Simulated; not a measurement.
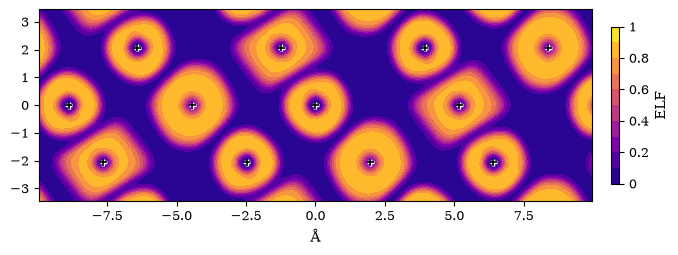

The ELF on a plane through atoms (crosses mark nuclei in the plane).

The calculation used DFT r2SCAN, scalar-relativistic, plane waves, PAW.

Candidates:
A. Sr$_{2}$NCl, a = 3.58 Å, b = 3.58 Å, c = 19.23 Å, α = 90.00°, β = 90.00°, γ = 120.00°. Space group R-3m; changed on purpose from its base cell (strain -0.080 along x and y, -0.080 along z, atoms carried along); not relaxed (largest force 1.2 eV/Å); computed pressure about 26 GPa in this cell.
B. TaN, a = 5.20 Å, b = 5.20 Å, c = 2.91 Å, α = 90.00°, β = 90.00°, γ = 120.00°. Space group P-62m.

Question: Which system is this?

Answer: Candidate A: Sr$_{2}$NCl on the (110) plane of the conventional cell, which holds Sr, N and Cl. Sr–N (2.41 Å): the ELF peaks at about 0.80 in the valence shell of N, 0.7 Å from its nucleus, and drops to about 0.15 between the two atoms: a largely ionic contact. Sr–Cl (2.86 Å): the ELF peaks at about 0.85 in the valence shell of Cl, 0.7 Å from its nucleus, and drops to about 0.05 between the two atoms: a largely ionic contact.

Wall times: r2SCAN single point (4 atoms), 46 s on one thread of Arm Neoverse V1; r2SCAN cell relaxation (6 atoms), 2.3 min on one thread of Intel Xeon 6975P-C (Granite Rapids). Each time covers all that its run computed. The hosts were shared with other jobs. The program was a development build.
